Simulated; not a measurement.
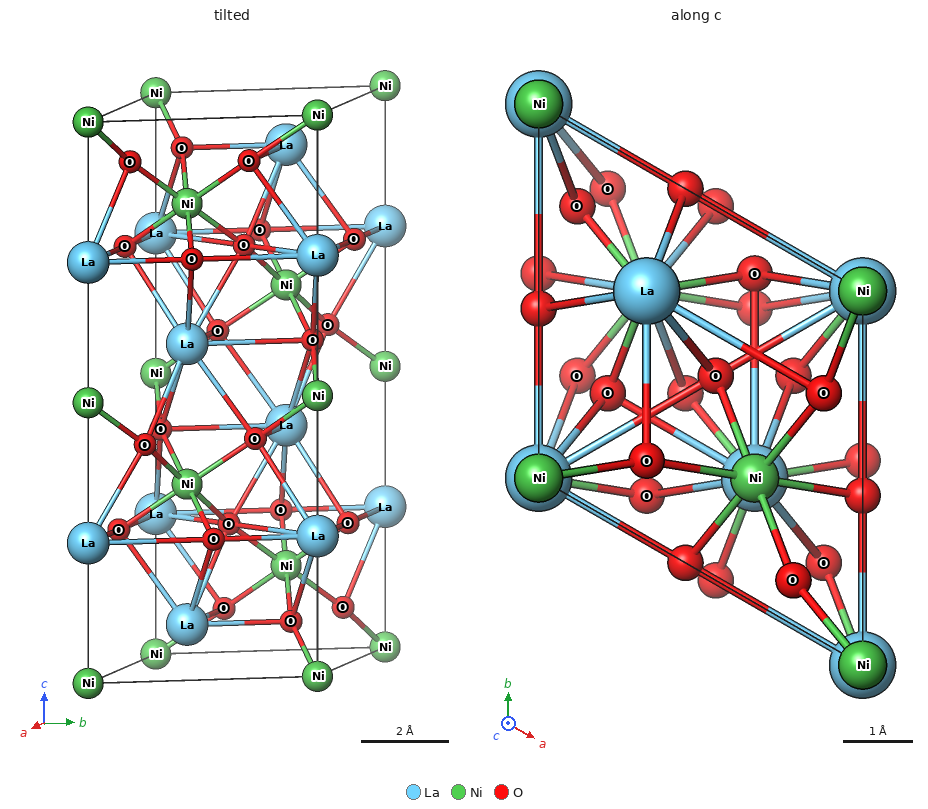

The image is a ball-and-stick drawing of a crystal, viewed slightly off an axis and along the c axis. One conventional unit cell is framed, with atoms on its boundary repeated. Cell: a = 5.43 Å, b = 5.43 Å, c = 13.03 Å, α = 90.00°, β = 90.00°, γ = 120.00°.

The picture shows a structure as deposited in the Crystallography Open Database, scaled to 98.4 % of the listed volume; the geometry isn't optimised. It was run through an electronic-structure code as a DFT input.

**Describe the arrangement of the atoms.**

Chemical formula LaNiO3. Space group R-3c (No. 167), lattice rhombohedral (trigonal R). Cell content 6 La, 6 Ni, 18 O; Z = 6. Every La atom has twelve O at about 2.5 to 3.0 Å as neighbours. Ni bonds to six O in an octahedral arrangement at about 1.9 Å. O sits among four La and two Ni in a distorted octahedral arrangement (about 2.5 to 3.0 Å to La, 1.9 Å to Ni). The bonds build a three-dimensional framework.

The numbers come from DFT, PAW plane waves, r2SCAN+U, using an energy cutoff of 500 eV, k-points about 0.36 Å⁻¹ apart, Fermi-Dirac smearing of 0.1 eV, U_eff = 5.83 eV on Ni d, collinear spins.

**Which atoms carry magnetic moments in this run, and how do they order?**

The state reached has parallel main moments. Sizes: Ni 1.4 μB; net moment 2.0 μB in the run's cell of 10 atoms.

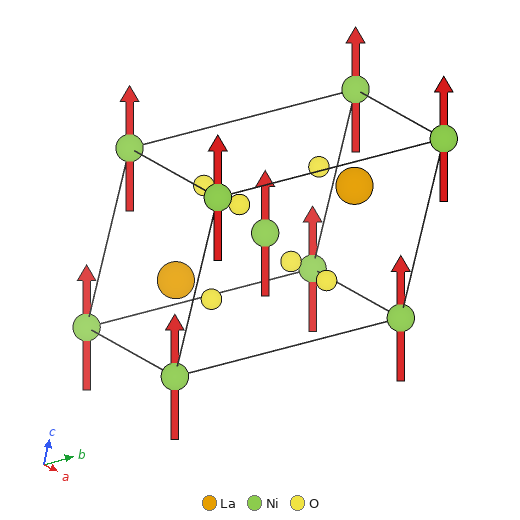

Site moments above 0.25 μB as arrows, small induced ones on non-metal atoms left out (red along the largest or up, blue against, purple across). The run's cell of 10 atoms is drawn, so axes and origin can differ from the first picture.

**What is the electronic character?**

No gap: in this calculation bands cross the Fermi level.

**What are the atomic charges by Bader's partition?**

La +2.16 e; Ni +1.46 e; O -1.21 e.

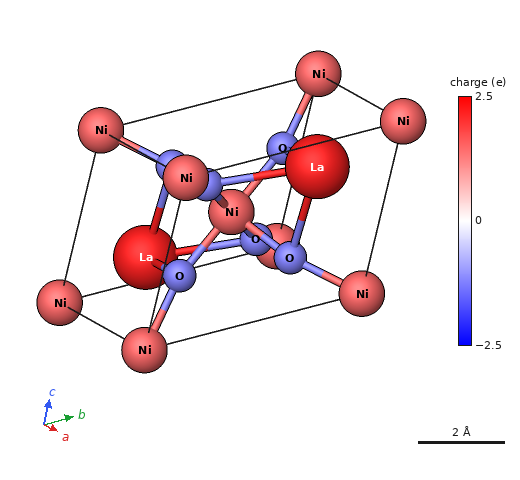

The atoms coloured by those charges. The run's cell of 10 atoms is drawn, so axes and origin can differ from the first picture.

**Does the calculation find this structure at rest?**

No. The largest force is 0.09 eV/Å, on O. The pressure is 8.8 GPa, so the cell would expand.

Time and hardware: the run behind this (10 atoms in its input) took 56 s (wall time) on 2 threads (processor not recorded). The program was a development build.
